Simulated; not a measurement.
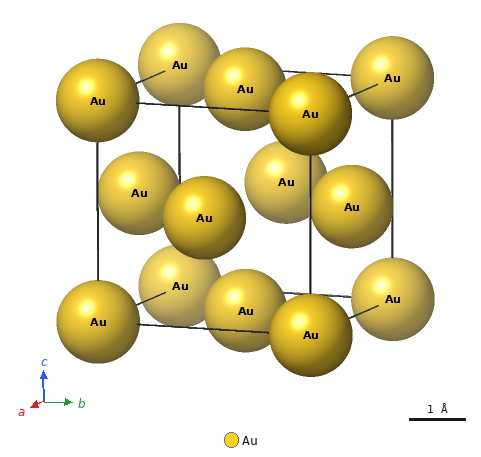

Crystal structure, spheres-only style, seen slightly off an axis. Thin lines show the drawn cell (a repeat of the simulation cell), with boundary atoms drawn in all their periodic places.

Lattice parameters: a = 4.177 Å, b = 4.177 Å, c = 4.074 Å, α = 89.62°, β = 89.62°, γ = 88.24°.

> How many atoms make up the cell?

4 (gold), counting shared atoms by their share.

> Which symmetric structure lies closest to this one?

Strictly the space group is C2/m (No. 12, within 0.01 Å). It is a distorted form of a face-centred cubic structure, space group Fm-3m (No. 225) within 0.25 Å: face-centred cubic (Cu type).

The model was built from a structure as deposited in the Crystallography Open Database. It was relaxed with the program, DFT PBE, scalar-relativistic, plane waves, PAW under a constraint or pressure on the cell, so some stress remains.

The PBE cell relaxation behind this took 50 s of wall time on one thread of Arm Neoverse V1, with a peak memory of 0.42 GiB. The host was shared, and the program was a development build.
